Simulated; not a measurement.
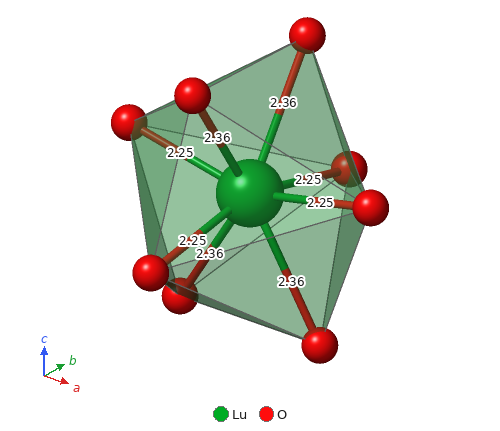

Coordination of Lu in LuAsO4 (I4_1/amd); bond lengths in Å. Continuous shape measures are computed against ideal polyhedra (0 is ideal; above about 3 the distortion is strong). Origin: the end point of a relaxation with DFT, PBEsol, plane waves, PAW.

### What geometry does the central atom have?

LuO8: a clearly distorted triangular dodecahedron (coordination number 8, S = 1.08; next best bicapped trigonal prism, S = 3.2).

### Is there a pattern of short and long bonds?

Yes, a 4 + 4 pattern: 4 short (2.25 Å on average) and 4 long (2.36 Å).

The PBEsol relaxation behind this (12 atoms in its input) took 22 s of wall time on one NVIDIA H100 GPU, with 2 threads of AMD EPYC 7R13 (Zen 3). The host was shared, so the time is rough. The program was a development build.
